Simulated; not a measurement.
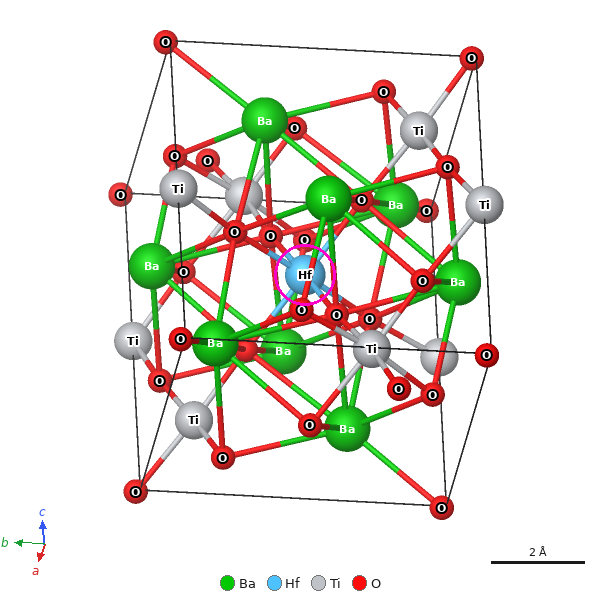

An orthographic ball-and-stick view of the structure, from a general direction. The frame is the supercell; atoms at its boundary are shown with their periodic copies. The host is BaTiO$_{3}$, in a cell of 30 sites, and the cell is neutral. A ring marks the defect's site.

> Describe the defect.

Hafnium on a titanium site (a substitutional impurity). It is bonded to six O in an octahedral arrangement at about 2.0 to 2.1 Å.

The atoms were relaxed in the host's cell with the program, DFT PBEsol, scalar-relativistic, plane waves, PAW.

The PBEsol relaxation behind this (30 atoms in its input) took 36 s on 8 threads of Arm Neoverse V2, with a peak memory of 1.3 GiB. The machine was shared, so the time is rough. The program was a development build.
